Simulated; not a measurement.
A series of calculations on SrTl

### Relaxation

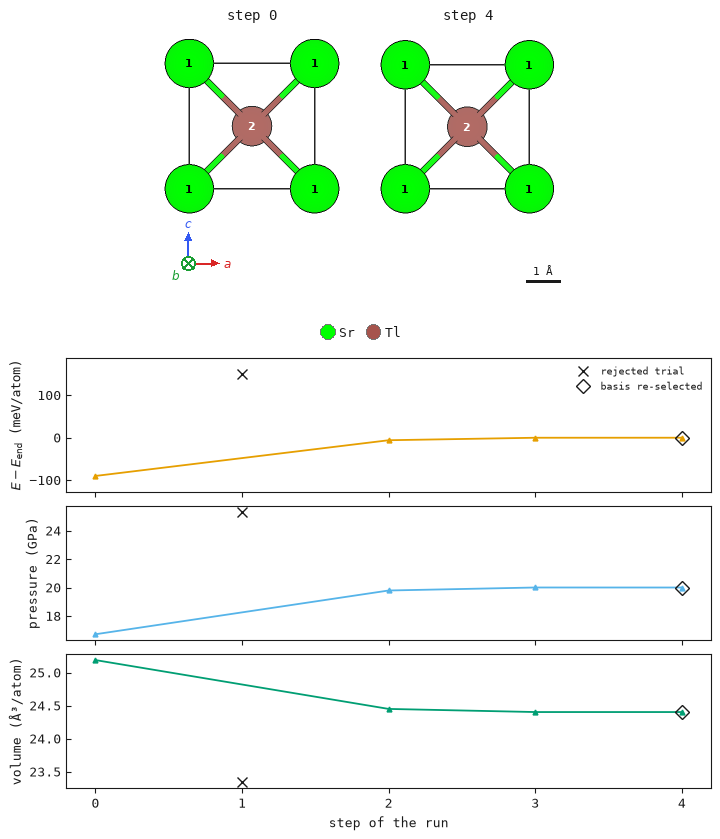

First and last geometry of a relaxation of a crystal of SrTl (set up in Pm-3m), with the history of the run. Style: ball-and-stick. Shown: the cell of the calculation, along the b axis.

Case: relaxed at 20 GPa.

Theory: DFT r2SCAN, scalar-relativistic, plane waves, PAW.

Input
```yaml
crystal:
  lattice:
    - [3.6933405746, 0.0, 0.0]
    - [0.0, 3.6933405746, 0.0]
    - [0.0, 0.0, 3.6933405746]
  atoms:
    - { symbol: Sr, position: [0.0, 0.0, 0.0] }
    - { symbol: Tl, position: [0.5, 0.5, 0.5] }
basis:
  ecutwfc: 500
kpoints:
  mp_grid: { grid: [12, 12, 12] }
hamiltonian:
  xc: r2scan
scf:
  occupations: { method: gaussian, width: 0.1 }
output:
  forces: true
  stress: true
  eigenvalues: true
relax:
  adjacent_minimum: "off"
  f_tol: 0.008
  max_steps: 50
  cell: { stress_tol: 0.08, p_target: 20.0 }
```

Command:
```bash
dft run input.yaml --threads 1 --pin off --max-ram 2560MiB --backend cpu --events-out ev --progress --plain --runs-dir out
```

Did the run converge, and what did it change?

Answer. It converged. The energy rises by 89.9 meV per atom in 2 accepted moves (4 points after the start). With the target pressure of 20 GPa, the enthalpy E + pV changes by −8.2 meV per atom. All forces vanish by symmetry, so only the cell relaxes. Pressure: 16.72 GPa at the start and 20.01 GPa at the end. The line search rejected the trial step at point 1 of the run, counted from 0. The SCF was repeated once at an unchanged geometry on a basis and grid sized afresh for the cell, which shifted the energy by 0.1 meV per atom at most. The atoms keep their places relative to the cell (all moves are under 0.005 Å). The volume changes by −3.1 %, with a = b = c 3.693 → 3.654 Å (−1.1 %). Near-neighbour distances that change, for instance: Sr1–Tl2 3.199 → 3.165 Å. The space group stays Pm-3m (No. 221).

| step | E − E(0), meV/atom | pressure, GPa | volume, Å³/atom | note |
| --- | --- | --- | --- | --- |
| 0 | 0.00 | 16.72 | 25.190 |  |
| 1 | 239.73 | 25.32 | 23.339 | rejected |
| 2 | 84.03 | 19.80 | 24.451 |  |
| 3 | 89.88 | 20.01 | 24.404 |  |
| 4 | 89.94 | 20.01 | 24.404 | same geometry, new basis |

### Relaxation

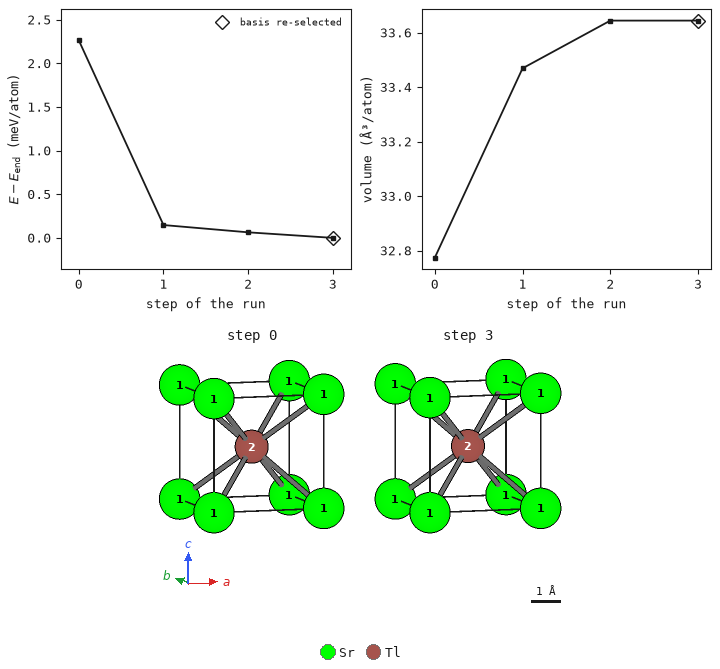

First and last geometry of a relaxation of crystalline SrTl (set up in Pm-3m), with the history of the run. A ball-and-stick model of the cell of the calculation, seen slightly off an axis.

Computed with an electronic-structure code, DFT r2SCAN, scalar-relativistic, plane waves, PAW. (plane-wave cutoff 500 eV; k-point mesh 10 × 10 × 10; occupations gaussian; smearing width 0.1 eV; no spin polarisation; cell and atoms relaxed; force threshold 0.005 eV/Å; at most 80 steps)

Q: Read the history and describe the run.

A: It converged. The atoms keep their places relative to the cell (all moves are under 0.005 Å). Cell: a = b = c 4.032 → 4.067 Å (+0.9 %). Volume +2.7 %. Some distances before and after: Sr1–Tl2 3.492 → 3.522 Å. The space group stays Pm-3m (No. 221). The energy falls by 2.3 meV per atom in 2 accepted moves (3 points after the start). All forces vanish by symmetry, so only the cell relaxes. Pressure: 0.84 GPa at the start and 0.01 GPa at the end. At 1 point the geometry stayed and the basis and grid were re-selected for the new cell (energy shift of 0.1 meV per atom at most each time).

### Series

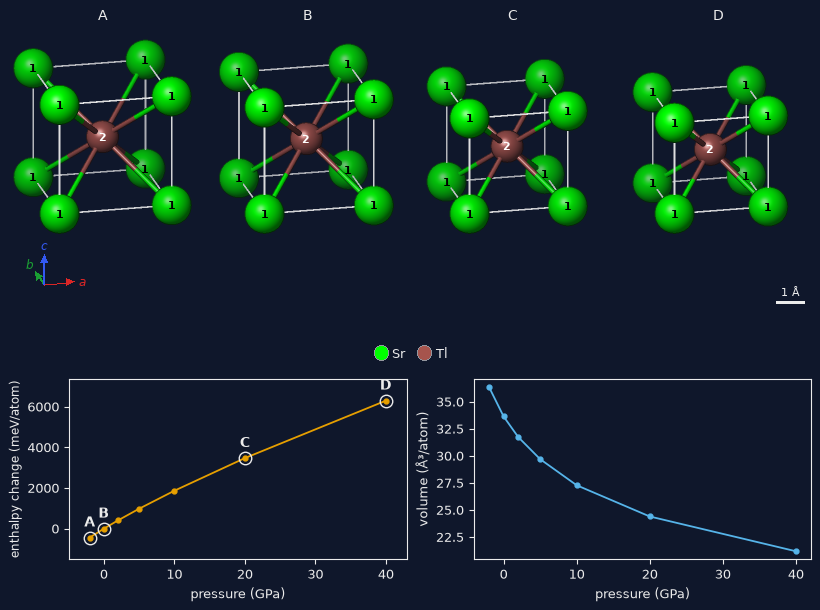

Members of a series of calculations on solid SrTl (set up in Pm-3m), marked on the first curve. A ball-and-stick model of the cell of the calculation, seen slightly off an axis.

Computed with DFT r2SCAN, scalar-relativistic, plane waves, PAW. Set-up: plane-wave cutoff 500 eV; occupations gaussian; smearing width 0.1 eV; no spin polarisation. The k-mesh is chosen for each cell (10×10×10, 12×12×12).

Q: How does the crystal respond to pressure?

A: The structure is relaxed at several pressures. A (pressure −2.0 GPa): enthalpy change −436 meV/atom, volume 36.37 Å³ per atom. B (pressure 0.0 GPa): enthalpy change 0.0 meV/atom, volume 33.64 Å³ per atom. C (pressure 20.0 GPa): enthalpy change 3472 meV/atom, volume 24.40 Å³ per atom. D (pressure 40.0 GPa): enthalpy change 6298 meV/atom, volume 21.19 Å³ per atom. The rest compares A with D. The volume changes by −41.7 %, with a = b = c 4.174 → 3.486 Å (−16.5 %). Some distances before and after: Sr–Tl 3.615 → 3.019 Å.

Run times: 7 of the runs behind this (inputs of 2 atoms) needed 29 to 48 s of wall time each (median 37 s), on one thread of AMD EPYC 7R43 (Zen 3) or Arm Neoverse V1. For example: r2SCAN cell relaxation, 37 s. The hosts were shared, and the program was a development build.
